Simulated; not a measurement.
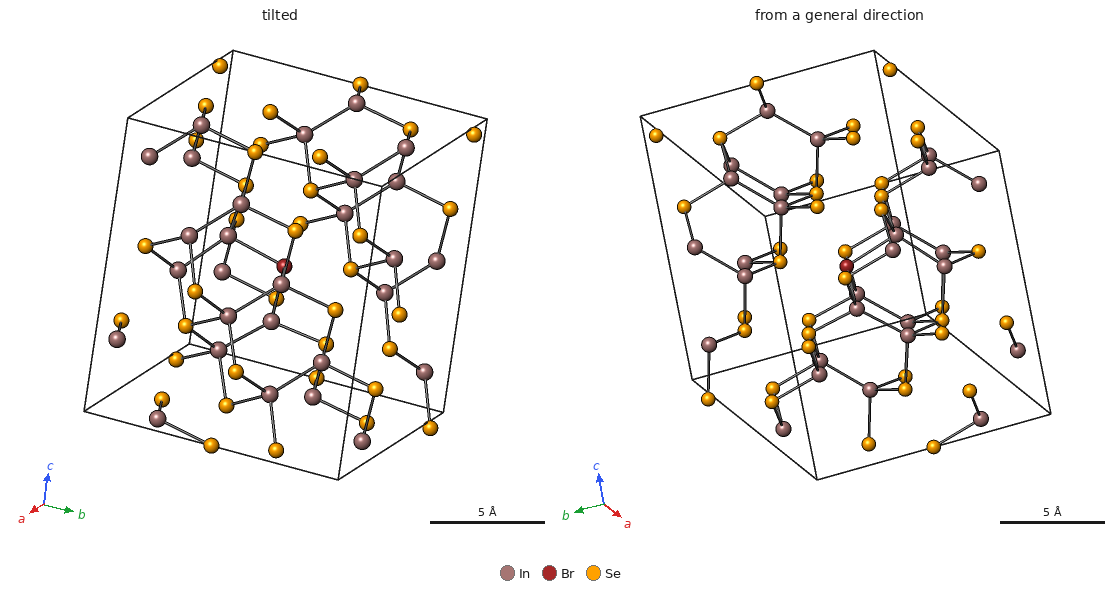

Crystal structure, ball-and-stick style, seen slightly off an axis and from a general direction. Atoms at the boundary of the supercell (the box) are drawn once for each face, edge or corner they touch. The host is InSe, in a cell of 48 sites, and the cell is neutral.

Question: Describe the defect.

Answer: Bromine on a selenium site (a substitutional impurity). It is bonded to three In in a trigonal pyramidal arrangement at about 2.8 Å.

Calculation details: unnamed code, DFT PBE+D3(BJ), scalar-relativistic, plane waves, PAW; plane waves to 420 eV, k-mesh 2×2×2, Gaussian smearing of 0.02 eV, collinear spins.

Question: Is a magnetic moment found?

Answer: No net moment in this solution.

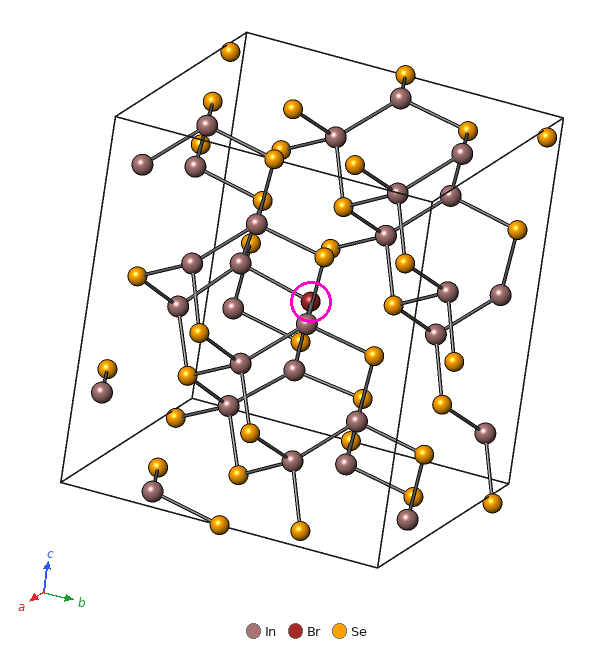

The same cell with a ring at the defect's site.

The atoms were relaxed in the host's cell with the program, DFT PBE+D3(BJ), scalar-relativistic, plane waves, PAW.

Time and hardware: the PBE+D3(BJ) relaxation behind this (48 atoms in its input) took 12 min on 4 threads of Intel Xeon 6975P-C (Granite Rapids), with a peak memory of 7 GiB. The machine was shared, and the program was a development build.
